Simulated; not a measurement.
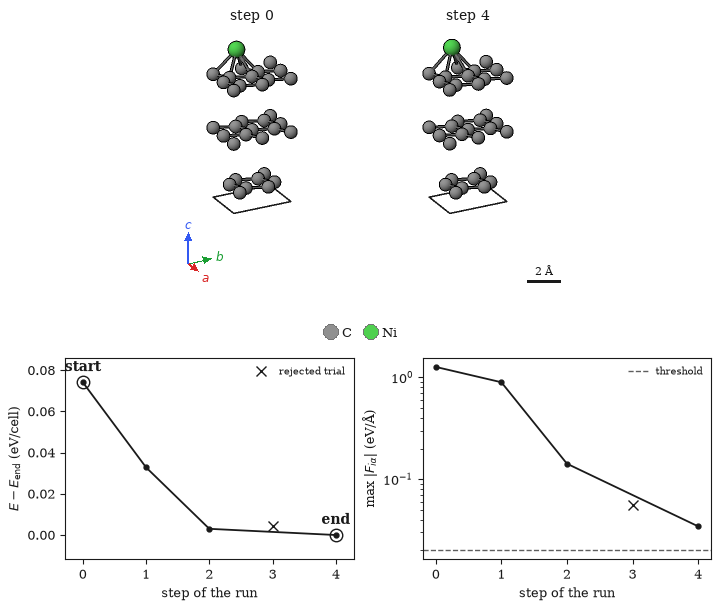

First and last geometry of a constrained relaxation of a slab of composition NiC24 (cut from the R-3m phase), with the history of the run. Style: ball-and-stick. Shown: the cell of the calculation, outlined in the plane, without the vacuum, slightly off an axis.

Case: Ni put near a hollow C-C site. The slab is the (0 0 1) face of C with Ni on it. 8 atoms are held fixed.

The calculation used DFT PBE+D3(BJ), scalar-relativistic, plane waves, PAW. Settings: plane-wave cutoff 420 eV; k-point mesh 6 × 6 × 1; occupations gaussian; smearing width 0.05 eV; collinear spin; dipole correction; atoms relaxed in a fixed cell; force threshold 0.02 eV/Å; at most 70 steps.

> Did the run converge, and what did it change?

The run was cut off at its time limit before the relaxation converged, so the last structure is only a point on the way. The energy falls by 74.2 meV per cell of the calculation in 3 accepted moves (4 points after the start). The largest force component goes from 1.3 to 0.034 eV/Å. The line search rejected the trial step at point 3 of the run, counted from 0. The atom that moves furthest is the Ni atom (0.12 Å at 22° to the normal (+c side)). By element the largest moves are Ni 0.12 Å, C 0.05 Å. The lattice vectors keep their values. Some distances before and after: C–Ni 2.007 → 2.100 Å, C–Ni 2.030 → 2.106 Å, C–Ni 2.079 → 2.121 Å, C–Ni 2.102 → 2.127 Å. Bond angles that change, for instance: C–C–Ni 135.3° → 132.6°, C–Ni–C 74.8° → 72.1°, C–Ni–C 87.7° → 85.3°. The program noted that the starting moments weren't kept.

| step | E − E(0), meV/atom | largest force component, eV/Å | note |
| --- | --- | --- | --- |
| 0 | 0.00 | 1.2679 |  |
| 1 | -1.65 | 0.8962 |  |
| 2 | -2.85 | 0.1419 |  |
| 3 | -2.80 | 0.0555 | rejected |
| 4 | -2.97 | 0.0344 |  |

Limits of the set-up: the periodic images lie only 4.9 Å apart, so the values are limited by the cell's size.

The PBE+D3(BJ) relaxation behind this (25 atoms in its input) was stopped at its time limit after 23 min of wall time on 4 threads of AMD EPYC (Zen 3), with a peak memory of 2.2 GiB. Launch command: `dft run input.yaml --threads 4 --pin off --max-ram 10240MiB --backend cpu --events-out ev --progress --plain --runs-dir out`. The host was shared, and the program was a development build.
